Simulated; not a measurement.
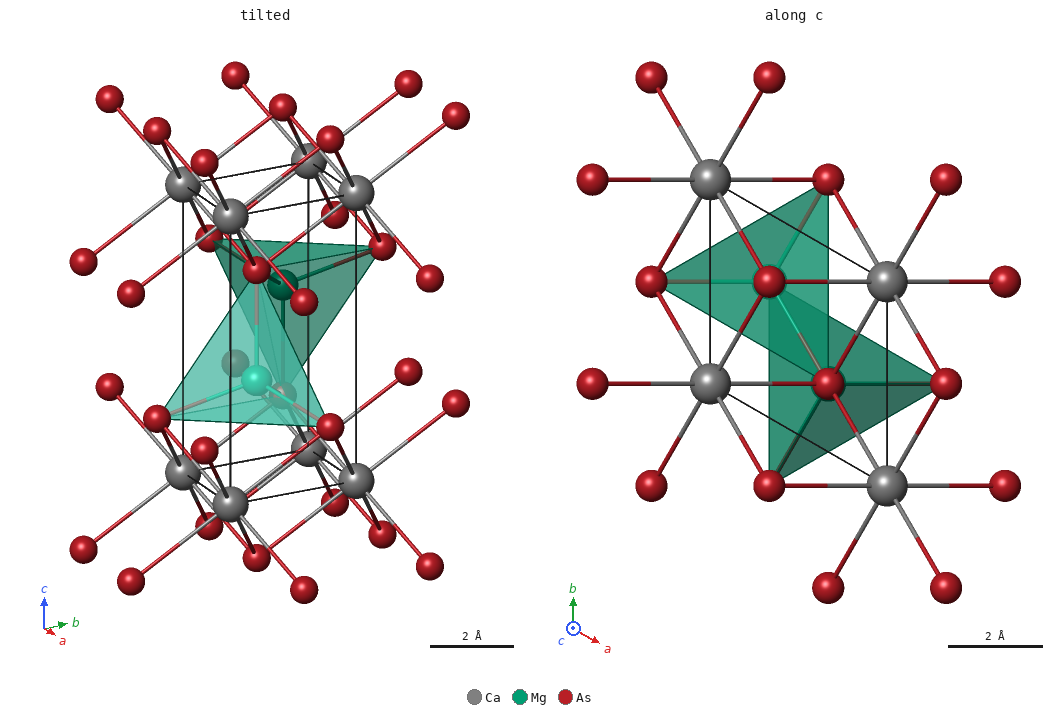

Polyhedral representation of a periodic structure, projected slightly off an axis and along the c axis. Thin lines show the conventional unit cell, with boundary atoms drawn in all their periodic places. Some neighbours outside the box are added.

CaMg2As2, CaAl₂Si₂ type, space group P-3m1 (No. 164), a = 4.347 Å, b = 4.347 Å, c = 7.116 Å, α = 90.00°, β = 90.00°, γ = 120.00°. The cell started as a structure as deposited in the Crystallography Open Database. Earlier steps of the study may have refined or changed the cell and positions. A calculation with the program used it as input.

This one geometry was computed with an electronic-structure code (DFT, plane waves, PAW) at six levels of theory: LDA, r2SCAN, PBE, PBE0, Hartree-Fock and HSE06. It was relaxed beforehand with r2SCAN.

Q: Which level gives the highest pressure at this volume, and what does that say about its equilibrium volume?

A: Highest: Hartree-Fock (4.2 GPa), which points to the largest equilibrium volume. Lowest, with the smallest volume: LDA (-2.7 GPa). Levels within 0.5 GPa of each other can't be told apart.

Q: How does the band gap change with the level of theory?

A: LDA: a gap of 1.18 eV, indirect; PBE: a gap of 1.26 eV, indirect; r2SCAN: a gap of 1.67 eV, indirect; HSE06: a gap of 1.91 eV, indirect; PBE0: a gap of 2.56 eV, indirect; Hartree-Fock: a gap of 7.09 eV, indirect.

Q: Collect the results in a table.

A:
| level | cutoff (eV) | k-mesh of the run's cell | gap (eV) | pressure (GPa) |
| --- | --- | --- | --- | --- |
| LDA | 420 | 12×12×4 | 1.18 | -2.7 |
| r2SCAN | 500 | 12×12×4 | 1.67 | 0.0 |
| PBE | 420 | 12×12×4 | 1.26 | 1.0 |
| PBE0 | 420 | 6×6×2 | 2.56 | 0.2 |
| Hartree-Fock | 420 | 6×6×2 | 7.09 | 4.2 |
| HSE06 | 420 | 6×6×2 | 1.91 | 0.2 |

Gaps are taken on the k-mesh, the band path or extra points of each run.

Timing: 6 timed runs behind this (inputs of 5 atoms) took 8.1 to 91 s of wall time each (median 28 s), on 2 threads of AMD EPYC 7R13 (Zen 3), plus one NVIDIA H100 GPU for 3 of the runs. For example: LDA single point, 8.1 s on 2 threads; PBE band structure, 11 s on 2 threads; r2SCAN single point, 19 s on 2 threads; PBE0 single point, 38 s on one NVIDIA H100 GPU, with 2 threads; HSE06 single point, 38 s on one NVIDIA H100 GPU, with 2 threads. This isn't a like-for-like benchmark. The hosts were shared, and the program was a development build.
